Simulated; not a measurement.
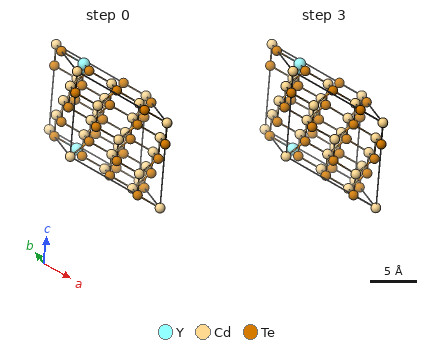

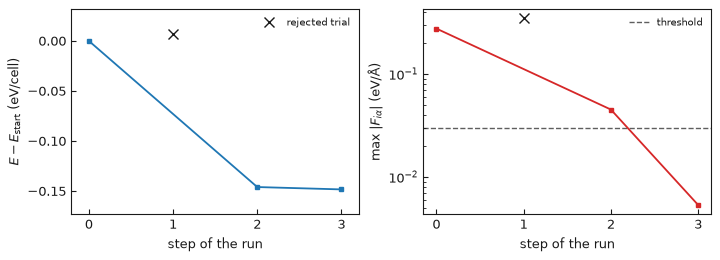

First and last geometry of a relaxation of a defect cell of composition YCd₁₅Te₁₆, with the history of the run. A ball-and-stick model of the cell of the calculation, seen slightly off an axis.

These are results of DFT PBE, scalar-relativistic, plane waves, PAW, not measurements. Settings: plane-wave cutoff 420 eV; k-point mesh 2 × 2 × 2; occupations gaussian; smearing width 0.02 eV; mesh shifted by (0.5, 0.5, 0.5); collinear spin; atoms relaxed in a fixed cell; force threshold 0.03 eV/Å; at most 40 steps.

Q: Read the history and describe the run.

A: It converged. The energy falls by 0.148 eV per cell of the calculation in 2 accepted moves (3 points after the start). The largest force component goes from 0.28 to 0.0053 eV/Å. The line search rejected the trial step at point 1 of the run, counted from 0. The largest moves, 0.084 Å, are those of Te atoms. By element the largest moves are Te 0.084 Å, Cd 0.062 Å. Y stays in place. The lattice vectors keep their values. Near-neighbour distances that change, for instance: Te–Y 2.867 → 2.950 Å, Cd–Te 2.867 → 2.901 Å, Cd–Te 2.867 → 2.851 Å. Bond angles that change, for instance: Te–Cd–Te 109.5° → 107.1°. The program noted that the starting moments weren't kept.

```tsv
step	E − E(0), meV/atom	largest force component, eV/Å	note
0	0.00	0.2770	
1	0.23	0.3501	rejected
2	-4.56	0.0452	
3	-4.63	0.0053
```

Run time: the PBE relaxation behind this (32 atoms in its input) took 5.4 min on 8 threads of Arm Neoverse V1, with a peak memory of 6.9 GiB. Launch command: `dft run input.yaml --threads 8 --pin off --max-ram 16384MiB --backend cpu --events-out ev --progress --plain --runs-dir out`. The host was shared with other jobs. The program was a development build.
